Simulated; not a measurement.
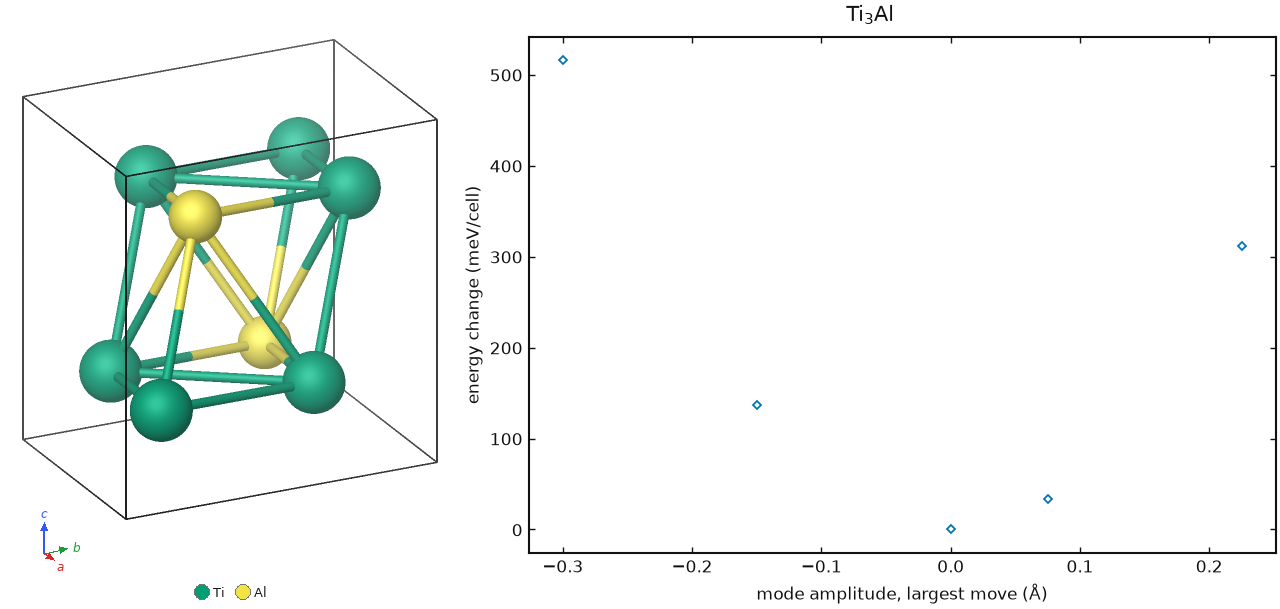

The figure shows the energy change against mode amplitude for Ti₃Al, space group P6_3/mmc (No. 194). The cell is drawn beside the plot.

The given structure:
```
CELL_PARAMETERS angstrom
5.68780 0.00000 0.00000
-2.84390 4.92578 0.00000
0.00000 0.00000 4.60772
ATOMIC_POSITIONS crystal
Ti 0.83031 0.16969 0.25000
Ti 0.66062 0.83031 0.75000
Ti 0.83031 0.66062 0.25000
Ti 0.16969 0.83031 0.75000
Ti 0.33938 0.16969 0.25000
Ti 0.16969 0.33938 0.75000
Al 0.33333 0.66667 0.25000
Al 0.66667 0.33333 0.75000
```

Displacement pattern for amplitude 1 (x, y, z for each atom, in the order of the cell):
```csv
atom,x,y,z
Ti1,-0.87,0.49,0.00
Ti2,0.32,0.32,0.00
Ti3,0.11,0.56,0.00
Ti4,0.87,-0.49,0.00
Ti5,-0.32,-0.32,0.00
Ti6,-0.11,-0.56,0.00
Al7,0.31,-0.21,0.00
Al8,-0.31,0.21,0.00
```

Computed with an electronic-structure code: a normal mode of the cell frozen into a crystal at growing amplitude, by plane-wave density functional theory with PAW datasets, free energies less that of the undisturbed cell, pressure positive in compression; scalar-relativistic. Level: PBEsol, no spin polarisation.

- wave cutoff: 420 eV
- k mesh: 12×12×10
- occupations: Gaussian
- smearing width: 0.15 eV
- k shift: (0, 0, 0) (mesh steps)
- start: relaxed

From this curve and the settings, what does the calculation give for the force along the mode and pressure at the same points?

The force along the mode falls from 3.05 eV/Å at mode amplitude −0.300 Å to −2.88 eV/Å at 0.225 Å, and changes sign near 0.00 Å. The pressure goes from 0.324 GPa at mode amplitude −0.300 Å to 0.123 GPa at 0.225 Å, not monotonically, with a low of 0.014 GPa at 0.000 Å.

```tsv
mode amplitude, largest move (Å)	force along the mode (eV/Å)	pressure (GPa)
-0.300	3.05	0.324
-0.150	1.82	0.097
0.000	0.00	0.014
0.075	-0.90	0.029
0.225	-2.88	0.123
```

Run times: 5 of the runs behind this (PBEsol single point; inputs of 8 atoms) needed 6.1 s to 3.4 min of wall time each (median 3.1 min), on 2 threads of AMD EPYC 9R45 (Zen 5) or Intel Xeon at 2.5 GHz (Skylake/Cascade Lake). Launch command: `dft run input.yaml --threads 2 --pin off --max-ram 5120MiB --backend cpu --events-out ev --progress --plain --runs-dir out`. The hosts were shared, and the program was a development build.
